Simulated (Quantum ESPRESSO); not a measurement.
**Single-point calculation, with input and output: AlRu**

- system: AlRu (2 atoms in the cell)
- method: Kohn-Sham DFT of a periodic cell, PBEsol, GBRV 1.5 PBEsol, no spin polarisation (Quantum ESPRESSO 7.5)

The structure derives from an entry of the Crystallography Open Database.

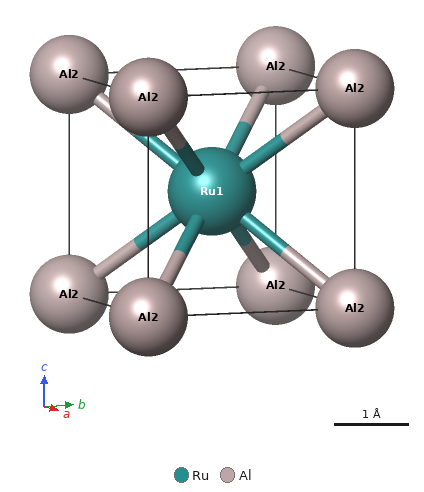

Figure 1. The structure as given in the input (ball-and-stick view of the cell of the calculation, seen slightly off an axis; atoms are numbered from 1 in the order of the input). An atom can appear more than once, as a periodic image. Near neighbours in the periodic cell (some may lie outside the picture): Ru has 8 Al at 2.59 Å; Al has 8 Ru at 2.59 Å.

## Key numbers

- outcome: converged
- space group (tolerance 0.01 Å): Pm-3m (221)
- electrons treated: 19
- free energy: −2734.7769 eV
- Fermi energy: 16.006 eV
- gap on the k-point mesh: none (metallic)
- pressure: −3.45 GPa
- largest force (length of the vector): under 0.001 eV/Å
- hardware: 2 threads of Arm Neoverse V1, 24 GiB of memory available, shared host
- wall time: 5.7 s (CPU time 11 s)
- peak memory: 0.16 GiB

Notes on the run: negative rho.

## The input
```
&CONTROL
  calculation = 'scf'
  prefix = 'pwscf'
  outdir = './tmp'
  pseudo_dir = './pseudo'
  tprnfor = .true.
  tstress = .true.
  disk_io = 'nowf'
/
&SYSTEM
  ibrav = 0
  nat = 2
  ntyp = 2
  ecutwfc = 45
  ecutrho = 360
  nbnd = 16
  occupations = 'smearing'
  smearing = 'fd'
  degauss = 0.00367493
/
&ELECTRONS
  conv_thr = 4d-10
  electron_maxstep = 120
  mixing_beta = 0.5
/
ATOMIC_SPECIES
Ru   101.0700 ru_pbesol_v1.2.uspp.F.UPF
Al    26.9815 al_pbesol_v1.uspp.F.UPF
CELL_PARAMETERS angstrom
   2.9916000000    0.0000000000    0.0000000000
   0.0000000000    2.9916000000    0.0000000000
   0.0000000000    0.0000000000    2.9916000000
ATOMIC_POSITIONS crystal
Ru     0.5000000000    0.5000000000    0.5000000000
Al     0.0000000000    0.0000000000    0.0000000000
K_POINTS automatic
9 9 9 0 0 0
```

Launched with:
```bash
OMP_NUM_THREADS=1 mpirun -n 2 pw.x -nk 2 -in pw.in > pw.out
```

## Log
```
This program is part of the open-source Quantum ESPRESSO suite
     for quantum simulation of materials; please cite
         "P. Giannozzi et al., J. Phys.:Condens. Matter 21 395502 (2009);
         "P. Giannozzi et al., J. Phys.:Condens. Matter 29 465901 (2017);
         "P. Giannozzi et al., J. Chem. Phys. 152 154105 (2020);
          URL
     in publications or presentations arising from this work. More details at

     Message from routine setup:
     using ibrav=0 with symmetry is DISCOURAGED, use correct ibrav instead

     K-points division:     npool     =       2
     Subspace diagonalization in iterative solution of the eigenvalue problem:
     a serial algorithm will be used

     G-vector sticks info
     --------------------
     sticks:   dense  smooth     PW     G-vecs:    dense   smooth      PW
     Sum         917     457    145                20815     7249    1357

     Using Slab Decomposition

     bravais-lattice index     =            0
     lattice parameter (alat)  =       5.6533  a.u.
     unit-cell volume          =     180.6788 (a.u.)^3
     number of atoms/cell      =            2
     number of atomic types    =            2
     number of electrons       =        19.00
     number of Kohn-Sham states=           16
     kinetic-energy cutoff     =      45.0000  Ry
     charge density cutoff     =     360.0000  Ry
     scf convergence threshold =      4.0E-10
     mixing beta               =       0.5000
     number of iterations used =            8  plain     mixing
     Exchange-correlation= SLA  PW   PSX  PSC
                           (   1   4  10   8   0   0   0)

     celldm(1)=   5.653305  celldm(2)=   0.000000  celldm(3)=   0.000000
     celldm(4)=   0.000000  celldm(5)=   0.000000  celldm(6)=   0.000000

     crystal axes: (cart. coord. in units of alat)
               a(1) = (   1.000000   0.000000   0.000000 )
               a(2) = (   0.000000   1.000000   0.000000 )
               a(3) = (   0.000000   0.000000   1.000000 )

     reciprocal axes: (cart. coord. in units 2 pi/alat)
               b(1) = (  1.000000  0.000000  0.000000 )
               b(2) = (  0.000000  1.000000  0.000000 )
               b(3) = (  0.000000  0.000000  1.000000 )

     PseudoPot. # 1 for Ru read from file:
     ru_pbesol_v1.2.uspp.F.UPF
     Pseudo is Ultrasoft + core correction, Zval = 16.0
     Generated by new atomic code, or converted to UPF format
     Using radial grid of  967 points,  6 beta functions with:
                l(1) =   0
                l(2) =   0
                l(3) =   1
                l(4) =   1
                l(5) =   2
                l(6) =   2
     Q(r) pseudized with  8 coefficients,  rinner =    1.300   1.300   1.300
                                                       1.300   1.300

     PseudoPot. # 2 for Al read from file:
     al_pbesol_v1.uspp.F.UPF
     Pseudo is Ultrasoft + core correction, Zval =  3.0
     Generated by new atomic code, or converted to UPF format
     Using radial grid of  893 points,  3 beta functions with:
                l(1) =   0
                l(2) =   1
                l(3) =   2
     Q(r) pseudized with  8 coefficients,  rinner =    0.900   0.900   0.900
                                                       0.900   0.900

     atomic species   valence    mass     pseudopotential
     Ru               16.00   101.07000     Ru( 1.00)
     Al                3.00    26.98150     Al( 1.00)

     48 Sym. Ops., with inversion, found

   Cartesian axes

     site n.     atom                  positions (alat units)
         1        Ru     tau(   1) = (   0.5000000   0.5000000   0.5000000  )
         2        Al     tau(   2) = (   0.0000000   0.0000000   0.0000000  )

     number of k points=    35  Fermi-Dirac smearing, width (Ry)=  0.0037
                       cart. coord. in units 2pi/alat
        k(    1) = (   0.0000000   0.0000000   0.0000000), wk =   0.0027435
        k(    2) = (   0.0000000   0.0000000   0.1111111), wk =   0.0164609
        k(    3) = (   0.0000000   0.0000000   0.2222222), wk =   0.0164609
        k(    4) = (   0.0000000   0.0000000   0.3333333), wk =   0.0164609
        k(    5) = (   0.0000000   0.0000000   0.4444444), wk =   0.0164609
        k(    6) = (   0.0000000   0.1111111   0.1111111), wk =   0.0329218
        k(    7) = (   0.0000000   0.1111111   0.2222222), wk =   0.0658436
        k(    8) = (   0.0000000   0.1111111   0.3333333), wk =   0.0658436
        k(    9) = (   0.0000000   0.1111111   0.4444444), wk =   0.0658436
        k(   10) = (   0.0000000   0.2222222   0.2222222), wk =   0.0329218
        k(   11) = (   0.0000000   0.2222222   0.3333333), wk =   0.0658436
        k(   12) = (   0.0000000   0.2222222   0.4444444), wk =   0.0658436
        k(   13) = (   0.0000000   0.3333333   0.3333333), wk =   0.0329218
        k(   14) = (   0.0000000   0.3333333   0.4444444), wk =   0.0658436
        k(   15) = (   0.0000000   0.4444444   0.4444444), wk =   0.0329218
        k(   16) = (   0.1111111   0.1111111   0.1111111), wk =   0.0219479
        k(   17) = (   0.1111111   0.1111111   0.2222222), wk =   0.0658436
        k(   18) = (   0.1111111   0.1111111   0.3333333), wk =   0.0658436
        k(   19) = (   0.1111111   0.1111111   0.4444444), wk =   0.0658436
        k(   20) = (   0.1111111   0.2222222   0.2222222), wk =   0.0658436
        k(   21) = (   0.1111111   0.2222222   0.3333333), wk =   0.1316872
        k(   22) = (   0.1111111   0.2222222   0.4444444), wk =   0.1316872
        k(   23) = (   0.1111111   0.3333333   0.3333333), wk =   0.0658436
        k(   24) = (   0.1111111   0.3333333   0.4444444), wk =   0.1316872
        k(   25) = (   0.1111111   0.4444444   0.4444444), wk =   0.0658436
        k(   26) = (   0.2222222   0.2222222   0.2222222), wk =   0.0219479
        k(   27) = (   0.2222222   0.2222222   0.3333333), wk =   0.0658436
        k(   28) = (   0.2222222   0.2222222   0.4444444), wk =   0.0658436
        k(   29) = (   0.2222222   0.3333333   0.3333333), wk =   0.0658436
        k(   30) = (   0.2222222   0.3333333   0.4444444), wk =   0.1316872
        k(   31) = (   0.2222222   0.4444444   0.4444444), wk =   0.0658436
        k(   32) = (   0.3333333   0.3333333   0.3333333), wk =   0.0219479
        k(   33) = (   0.3333333   0.3333333   0.4444444), wk =   0.0658436
        k(   34) = (   0.3333333   0.4444444   0.4444444), wk =   0.0658436
        k(   35) = (   0.4444444   0.4444444   0.4444444), wk =   0.0219479

     Dense  grid:    20815 G-vectors     FFT dimensions: (  36,  36,  36)

     Smooth grid:     7249 G-vectors     FFT dimensions: (  25,  25,  25)

     Initial potential from superposition of free atoms

     starting charge      17.9976, renormalised to      19.0000

     negative rho (up, down):  7.177E-02 0.000E+00
     Starting wfcs are   17 randomized atomic wfcs

     Self-consistent Calculation

     iteration #  1     ecut=    45.00 Ry     beta= 0.50
     Davidson diagonalization with overlap
     ethr =  1.00E-02,  avg # of iterations =  4.5

     negative rho (up, down):  7.101E-02 0.000E+00

     total energy              =    -200.03082837 Ry
     estimated scf accuracy    <       2.32831265 Ry

     iteration #  2     ecut=    45.00 Ry     beta= 0.50
     Davidson diagonalization with overlap
     ethr =  1.00E-02,  avg # of iterations =  2.0

     negative rho (up, down):  7.043E-02 0.000E+00

     total energy              =    -200.61953025 Ry
     estimated scf accuracy    <       2.13240600 Ry

     iteration #  3     ecut=    45.00 Ry     beta= 0.50
     Davidson diagonalization with overlap
     ethr =  1.00E-02,  avg # of iterations =  1.4

     negative rho (up, down):  6.936E-02 0.000E+00

     total energy              =    -200.99670176 Ry
     estimated scf accuracy    <       0.01528544 Ry

     iteration #  4     ecut=    45.00 Ry     beta= 0.50
     Davidson diagonalization with overlap
     ethr =  8.04E-05,  avg # of iterations =  2.5

     negative rho (up, down):  6.990E-02 0.000E+00

     total energy              =    -200.99734129 Ry
     estimated scf accuracy    <       0.02948862 Ry

     iteration #  5     ecut=    45.00 Ry     beta= 0.50
     Davidson diagonalization with overlap
     ethr =  8.04E-05,  avg # of iterations =  2.0

     negative rho (up, down):  6.969E-02 0.000E+00

     total energy              =    -201.00232752 Ry
     estimated scf accuracy    <       0.00015953 Ry

     iteration #  6     ecut=    45.00 Ry     beta= 0.50
     Davidson diagonalization with overlap
     ethr =  8.40E-07,  avg # of iterations =  2.9

     negative rho (up, down):  6.977E-02 0.000E+00

     total energy              =    -201.00231759 Ry
     estimated scf accuracy    <       0.00047095 Ry

     iteration #  7     ecut=    45.00 Ry     beta= 0.50
     Davidson diagonalization with overlap
     ethr =  8.40E-07,  avg # of iterations =  2.0

     negative rho (up, down):  6.983E-02 0.000E+00

     total energy              =    -201.00239624 Ry
     estimated scf accuracy    <       0.00000041 Ry

     iteration #  8     ecut=    45.00 Ry     beta= 0.50
     Davidson diagonalization with overlap
     ethr =  2.16E-09,  avg # of iterations =  4.0

     negative rho (up, down):  6.989E-02 0.000E+00

     total energy              =    -201.00239636 Ry
     estimated scf accuracy    <       0.00000152 Ry

     iteration #  9     ecut=    45.00 Ry     beta= 0.50
     Davidson diagonalization with overlap
     ethr =  2.16E-09,  avg # of iterations =  2.0

     negative rho (up, down):  6.988E-02 0.000E+00

     total energy              =    -201.00239666 Ry
     estimated scf accuracy    <       0.00000004 Ry

     iteration # 10     ecut=    45.00 Ry     beta= 0.50
     Davidson diagonalization with overlap
     ethr =  1.88E-10,  avg # of iterations =  1.0

     negative rho (up, down):  6.988E-02 0.000E+00

     total energy              =    -201.00239667 Ry
     estimated scf accuracy    <          3.2E-09 Ry

     iteration # 11     ecut=    45.00 Ry     beta= 0.50
     Davidson diagonalization with overlap
     ethr =  1.68E-11,  avg # of iterations =  2.0

     negative rho (up, down):  6.988E-02 0.000E+00

     total energy              =    -201.00239667 Ry
     estimated scf accuracy    <          7.2E-10 Ry

     iteration # 12     ecut=    45.00 Ry     beta= 0.50
     Davidson diagonalization with overlap
     ethr =  3.78E-12,  avg # of iterations =  1.5

     negative rho (up, down):  6.988E-02 0.000E+00

     End of self-consistent calculation

          k = 0.0000 0.0000 0.0000 (   925 PWs)   bands (ev):

   -55.6946 -25.6584 -25.6584 -25.6584   6.3755  12.4972  12.4972  16.2555
    16.2555  16.2555  22.1129  22.1129  22.1129  27.0911  27.0911  30.8669

          k = 0.0000 0.0000 0.1111 (   916 PWs)   bands (ev):

   -55.6928 -25.6833 -25.6562 -25.6562   6.6113  12.5719  12.5781  15.9710
    15.9710  16.2836  21.0936  22.5768  22.5768  26.5779  27.8429  31.6294

          k = 0.0000 0.0000 0.2222 (   920 PWs)   bands (ev):

   -55.6881 -25.7460 -25.6507 -25.6507   7.2933  12.6264  12.7941  15.3707
    15.3707  16.3557  19.4793  23.7176  23.7176  25.4439  28.6708  32.9516

          k = 0.0000 0.0000 0.3333 (   912 PWs)   bands (ev):

   -55.6828 -25.8167 -25.6445 -25.6445   8.3499  12.1998  13.0630  14.8161
    14.8161  16.4396  18.5260  24.3257  25.1782  25.1782  29.0800  30.9271

          k = 0.0000 0.0000 0.4444 (   912 PWs)   bands (ev):

   -55.6793 -25.8625 -25.6404 -25.6404   9.6574  11.1072  13.2550  14.5012
    14.5012  16.4956  18.3457  23.6529  26.6831  26.6831  29.1368  29.1371

          k = 0.0000 0.1111 0.1111 (   921 PWs)   bands (ev):

   -55.6910 -25.6819 -25.6801 -25.6540   6.8428  12.6456  12.6695  15.6598
    15.9304  16.0835  21.3246  21.6912  23.0269  26.7212  28.2484  32.2069

          k = 0.0000 0.1111 0.2222 (   921 PWs)   bands (ev):

   -55.6863 -25.7435 -25.6752 -25.6486   7.5104  12.7133  12.8862  15.0584
    15.4013  16.1111  19.7838  22.5146  24.1415  25.9364  29.3681  32.0284

          k = 0.0000 0.1111 0.3333 (   910 PWs)   bands (ev):

   -55.6810 -25.8138 -25.6686 -25.6423   8.5396  12.2559  13.1627  14.6559
    14.8602  16.2024  18.6790  23.4963  25.2025  25.5746  29.8044  30.2944

          k = 0.0000 0.1111 0.4444 (   911 PWs)   bands (ev):

   -55.6775 -25.8594 -25.6644 -25.6383   9.8145  11.1580  13.3799  14.4644
    14.5499  16.2651  18.3472  23.7008  25.6445  27.1223  28.0172  29.0048

          k = 0.0000 0.2222 0.2222 (   915 PWs)   bands (ev):

   -55.6817 -25.7392 -25.7348 -25.6432   8.1271  12.7484  13.1671  14.5376
    15.3918  15.6673  19.9094  21.4212  25.1779  25.8274  30.4974  30.8582

          k = 0.0000 0.2222 0.3333 (   914 PWs)   bands (ev):

   -55.6764 -25.8066 -25.7295 -25.6370   9.0455  12.3013  13.4761  14.4227
    14.9726  15.6762  18.8913  22.0947  25.1294  26.4222  28.8380  30.6401

          k = 0.0000 0.2222 0.4444 (   916 PWs)   bands (ev):

   -55.6729 -25.8516 -25.7248 -25.6330  10.0798  11.4448  13.7307  14.4451
    14.6774  15.7462  18.3016  23.1582  24.2745  27.5242  27.5273  29.4740

          k = 0.0000 0.3333 0.3333 (   916 PWs)   bands (ev):

   -55.6711 -25.8000 -25.7966 -25.6309   9.6754  12.2124  13.8971  14.4302
    15.0488  15.2243  18.6148  21.5463  24.3470  26.9869  28.5456  30.8401

          k = 0.0000 0.3333 0.4444 (   926 PWs)   bands (ev):

   -55.6677 -25.8428 -25.7929 -25.6269  10.1230  12.1237  14.2030  14.5358
    14.8299  15.2384  18.0857  22.0470  23.2378  27.0653  28.3160  31.3149

          k = 0.0000 0.4444 0.4444 (   918 PWs)   bands (ev):

   -55.6643 -25.8373 -25.8367 -25.6230  10.0613  12.7733  14.5692  14.6530
    14.9254  14.9504  17.7340  21.5162  22.4818  26.6752  29.5582  30.6422

          k = 0.1111 0.1111 0.1111 (   919 PWs)   bands (ev):

   -55.6891 -25.6806 -25.6778 -25.6778   7.0696  12.7451  12.7451  15.5743
    15.7676  15.7676  21.7635  21.7635  22.1899  27.8284  27.8284  32.6936

          k = 0.1111 0.1111 0.2222 (   921 PWs)   bands (ev):

   -55.6845 -25.7410 -25.6738 -25.6721   7.7219  12.8365  12.9512  15.0920
    15.1065  15.8284  20.1270  22.7360  22.9722  26.9391  29.4417  31.4781

          k = 0.1111 0.1111 0.3333 (   914 PWs)   bands (ev):

   -55.6792 -25.8110 -25.6672 -25.6657   8.7217  12.3506  13.2295  14.4738
    14.9360  15.9380  18.8863  23.5956  24.0921  26.3647  29.0381  30.8025

          k = 0.1111 0.1111 0.4444 (   913 PWs)   bands (ev):

   -55.6757 -25.8564 -25.6629 -25.6614   9.9492  11.2606  13.4921  14.0427
    14.9990  16.0126  18.3850  23.8175  25.4355  26.6179  27.1068  29.9122

          k = 0.1111 0.2222 0.2222 (   916 PWs)   bands (ev):

   -55.6799 -25.7367 -25.7323 -25.6673   8.3205  12.9203  13.1846  14.6012
    15.1174  15.3550  20.3857  21.6081  23.6528  27.1680  30.1543  30.2750

          k = 0.1111 0.2222 0.3333 (   914 PWs)   bands (ev):

   -55.6746 -25.8038 -25.7271 -25.6608   9.2047  12.4713  13.4073  14.3049
    15.0581  15.4151  19.2327  22.2935  24.4527  26.2258  28.7449  30.6317

          k = 0.1111 0.2222 0.4444 (   918 PWs)   bands (ev):

   -55.6712 -25.8487 -25.7224 -25.6566  10.1762  11.6330  13.5889  13.9767
    15.4167  15.5067  18.4247  23.3335  24.5890  25.4572  27.8586  29.8130

          k = 0.1111 0.3333 0.3333 (   916 PWs)   bands (ev):

   -55.6694 -25.7972 -25.7939 -25.6545   9.8037  12.3883  13.5692  14.2912
    15.1916  15.3057  19.0365  21.6104  24.5913  25.2529  29.4631  30.5293

          k = 0.1111 0.3333 0.4444 (   925 PWs)   bands (ev):

   -55.6660 -25.8399 -25.7902 -25.6503  10.2317  12.2918  13.5504  14.1568
    15.3544  15.7744  18.2983  22.1302  23.2493  25.5680  29.0738  29.5332

          k = 0.1111 0.4444 0.4444 (   925 PWs)   bands (ev):

   -55.6626 -25.8345 -25.8339 -25.6462  10.1861  12.9501  13.5785  13.8488
    15.9662  15.9849  17.8664  21.5357  22.2096  25.7747  29.2910  29.5882

          k = 0.2222 0.2222 0.2222 (   922 PWs)   bands (ev):

   -55.6753 -25.7322 -25.7262 -25.7262   8.8582  13.1916  13.1916  14.6957
    14.7970  14.7970  21.4569  21.4569  22.3984  28.4340  28.7453  28.7453

          k = 0.2222 0.2222 0.3333 (   920 PWs)   bands (ev):

   -55.6700 -25.7968 -25.7227 -25.7191   9.6218  12.7853  13.0946  14.4503
    14.8912  15.2827  19.9210  22.6988  22.7778  26.7972  27.0796  29.7985

          k = 0.2222 0.2222 0.4444 (   927 PWs)   bands (ev):

   -55.6666 -25.8412 -25.7180 -25.7145  10.3798  12.0771  12.9595  14.3588
    15.0495  16.1750  18.6713  23.2452  23.8898  25.6314  25.6701  29.8831

          k = 0.2222 0.3333 0.3333 (   928 PWs)   bands (ev):

   -55.6648 -25.7903 -25.7872 -25.7139  10.1371  12.5758  12.9298  14.4892
    15.4462  15.4469  20.0555  21.5908  23.1766  25.2748  27.5942  28.4559

          k = 0.2222 0.3333 0.4444 (   931 PWs)   bands (ev):

   -55.6615 -25.8327 -25.7835 -25.7093  10.5169  12.3861  12.6666  14.4767
    15.5605  16.7253  18.8347  21.8171  23.2051  24.6082  26.8036  28.5917

          k = 0.2222 0.4444 0.4444 (   930 PWs)   bands (ev):

   -55.6581 -25.8273 -25.8268 -25.7048  10.5300  12.4880  12.6044  14.3821
    16.8181  17.1542  18.4539  21.0531  21.7963  24.8936  27.5785  27.7973

          k = 0.3333 0.3333 0.3333 (   931 PWs)   bands (ev):

   -55.6597 -25.7838 -25.7795 -25.7795  10.5438  12.3652  12.3652  15.5751
    15.5751  15.7839  21.1833  21.3415  21.3415  25.8639  26.5080  26.5080

          k = 0.3333 0.3333 0.4444 (   940 PWs)   bands (ev):

   -55.6563 -25.8244 -25.7772 -25.7745  10.8389  12.0498  12.1373  15.6542
    15.8372  17.4293  19.4689  20.7330  22.6646  24.8595  25.3950  27.0921

          k = 0.3333 0.4444 0.4444 (   925 PWs)   bands (ev):

   -55.6530 -25.8192 -25.8187 -25.7708  10.9836  11.8559  11.9029  15.8356
    17.1501  18.1861  19.5492  19.8426  21.5620  24.6475  25.9795  26.0682

          k = 0.4444 0.4444 0.4444 (   934 PWs)   bands (ev):

   -55.6496 -25.8141 -25.8135 -25.8135  11.3094  11.5368  11.5368  17.2544
    17.2544  18.9387  19.2162  20.5515  20.5515  24.8006  24.8006  25.1504

     the Fermi energy is    16.0064 ev

!    total energy              =    -201.00239667 Ry
     estimated scf accuracy    <          5.4E-13 Ry
     smearing contrib. (-TS)   =      -0.00109955 Ry
     internal energy E=F+TS    =    -201.00129711 Ry

     The total energy is F=E-TS. E is the sum of the following terms:
     one-electron contribution =     -69.34670674 Ry
     hartree contribution      =      45.17266051 Ry
     xc contribution           =     -30.21040765 Ry
     ewald contribution        =    -146.61684323 Ry

     convergence has been achieved in  12 iterations

     negative rho (up, down):  6.988E-02 0.000E+00

     Forces acting on atoms (cartesian axes, Ry/au):

     atom    1 type  1   force =     0.00000000    0.00000000    0.00000000
     atom    2 type  2   force =     0.00000000    0.00000000    0.00000000

     Total force =     0.000000     Total SCF correction =     0.000000

     Computing stress (Cartesian axis) and pressure

     negative rho (up, down):  6.988E-02 0.000E+00
          total   stress  (Ry/bohr**3)                   (kbar)     P=      -34.51
  -0.00023460   0.00000000   0.00000000          -34.51        0.00        0.00
   0.00000000  -0.00023460   0.00000000            0.00      -34.51        0.00
   0.00000000   0.00000000  -0.00023460            0.00        0.00      -34.51

=------------------------------------------------------------------------------=
   JOB DONE.
=------------------------------------------------------------------------------=
```

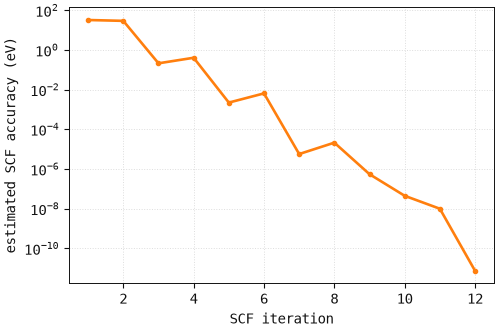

Figure 2. Convergence of the self-consistent field: estimated SCF accuracy against the iteration. The field takes 12 iterations in all.
